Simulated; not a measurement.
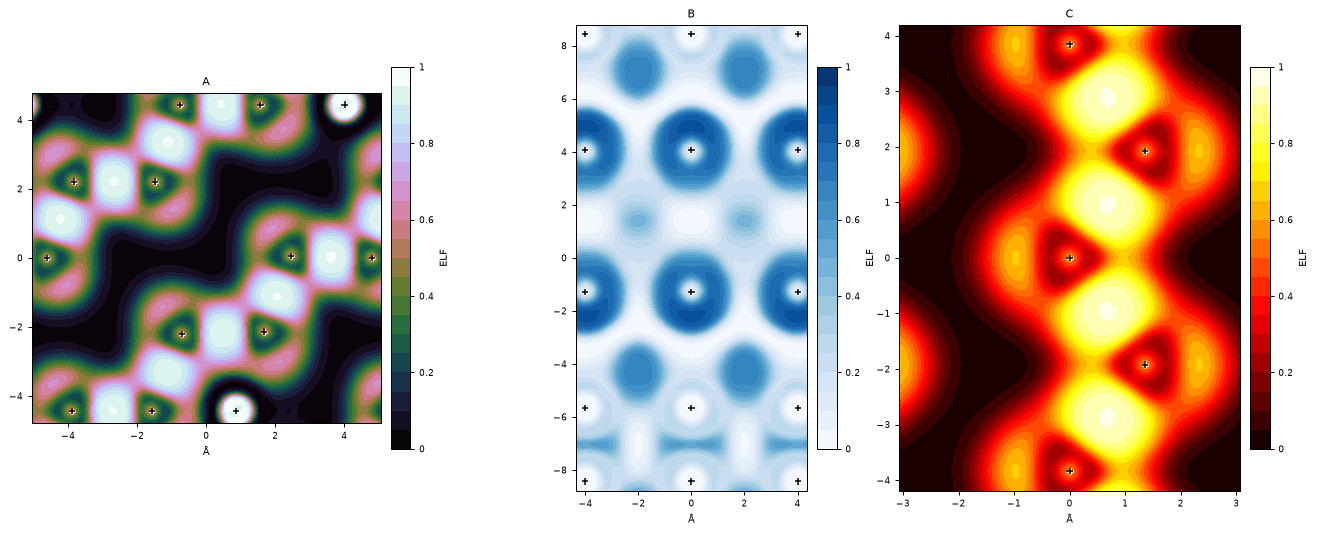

The electron localisation function of 3 systems, each on a plane through atoms (crosses mark nuclei in the plane).

All numbers below come from DFT PBEsol, scalar-relativistic, plane waves, PAW.

System 1: LiSi32 (cell with a defect), the (011̄) plane of the calculation cell. The program warned that a starting moment wasn't kept; spin-polarised, but the moments vanished.

```yaml
crystal:
  lattice:
    - [-5.43383, 5.43383, -5.43383]
    - [5.43383, -5.43383, -5.43383]
    - [-5.43383, -5.43383, 5.43383]
  atoms:
    - { symbol: Si, position: [0.00020, 0.50004, 0.75140] }
    - { symbol: Si, position: [0.75111, 0.50004, 0.00064] }
    - { symbol: Si, position: [0.49983, 0.49997, 0.24102] }
    - { symbol: Si, position: [0.24890, 0.24909, 0.74931] }
    - { symbol: Si, position: [0.24082, 0.49994, 0.50025] }
    - { symbol: Si, position: [0.99993, 0.25101, 0.00009] }
    - { symbol: Si, position: [0.74922, 0.24910, 0.24903] }
    - { symbol: Si, position: [0.49990, 0.00027, 0.75135] }
    - { symbol: Si, position: [0.50012, 0.24113, 0.50030] }
    - { symbol: Si, position: [0.25080, 0.99977, 0.99995] }
    - { symbol: Si, position: [0.99954, 0.99966, 0.25099] }
    - { symbol: Si, position: [0.75918, 0.75940, 0.75936] }
    - { symbol: Si, position: [0.75109, 0.00041, 0.50034] }
    - { symbol: Si, position: [0.50018, 0.75129, 0.00073] }
    - { symbol: Si, position: [0.24895, 0.74945, 0.24910] }
    - { symbol: Si, position: [0.00047, 0.75129, 0.50039] }
    - { symbol: Si, position: [0.25003, 0.75006, 0.00013] }
    - { symbol: Si, position: [0.00000, 0.75006, 0.25028] }
    - { symbol: Si, position: [0.75093, 0.75096, 0.50011] }
    - { symbol: Si, position: [0.49998, 0.50007, 0.99342] }
    - { symbol: Si, position: [0.49994, 0.75092, 0.75121] }
    - { symbol: Si, position: [0.24915, 0.50033, 0.24951] }
    - { symbol: Si, position: [0.99319, 0.50011, 0.50034] }
    - { symbol: Si, position: [0.75004, 0.24999, 0.00009] }
    - { symbol: Si, position: [0.75094, 0.50030, 0.75134] }
    - { symbol: Si, position: [0.50001, 0.24917, 0.24930] }
    - { symbol: Si, position: [0.24904, 0.24904, 0.50003] }
    - { symbol: Si, position: [0.00687, 0.00696, 0.00713] }
    - { symbol: Si, position: [0.00004, 0.25010, 0.75030] }
    - { symbol: Si, position: [0.75002, 0.00028, 0.25039] }
    - { symbol: Si, position: [0.50001, 0.99339, 0.50035] }
    - { symbol: Si, position: [0.25002, 0.00028, 0.75035] }
    - { symbol: Li, position: [0.50041, 0.50056, 0.50051] }
```

System 2: Si, the (011) plane of the conventional cell. Space group Fd-3m; a structure from a database of computed crystals, not necessarily the ambient phase.

```
CELL_PARAMETERS angstrom
5.43383 0.00000 0.00000
0.00000 5.43383 0.00000
0.00000 0.00000 5.43383
ATOMIC_POSITIONS crystal
Si 0.75000 0.25000 0.25000
Si 0.25000 0.75000 0.25000
Si 0.25000 0.25000 0.75000
Si 0.75000 0.75000 0.75000
Si 0.50000 0.00000 0.00000
Si 0.00000 0.50000 0.00000
Si 0.00000 0.00000 0.50000
Si 0.50000 0.50000 0.50000
```

System 3: InSe, the (100) plane of the conventional cell. Space group P-6m2; a structure from a database of computed crystals, not necessarily the ambient phase.

Question: Which map belongs to which system?

Answer: Panel A is system 1, LiSi32: the plane holds Si and Li. Si–Si (2.33 Å): the ELF peaks at about 0.95 between the atoms. Panel B is system 3, InSe: the plane holds In and Se. In–In (2.78 Å): the ELF reaches about 0.55 near the midpoint. Panel C is system 2, Si: the plane holds Si. Si–Si (2.35 Å): the ELF peaks at about 0.95 between the atoms, as expected for a covalent bond.

Wall time of the runs: PBEsol cell relaxation (2 runs, 2 to 8 atoms), 1.1 to 27 s each; PBEsol relaxation (33 atoms), 5.4 min. They ran on 4 threads of Arm Neoverse V2 or Intel Xeon Platinum 8259CL (Skylake/Cascade Lake). Launch command of the longest: `dft run input.yaml --threads 4 --pin off --max-ram 10240MiB --backend cpu --events-out ev --progress --plain --runs-dir out`. This isn't a like-for-like benchmark. The hosts were shared with other jobs. The program was a development build.
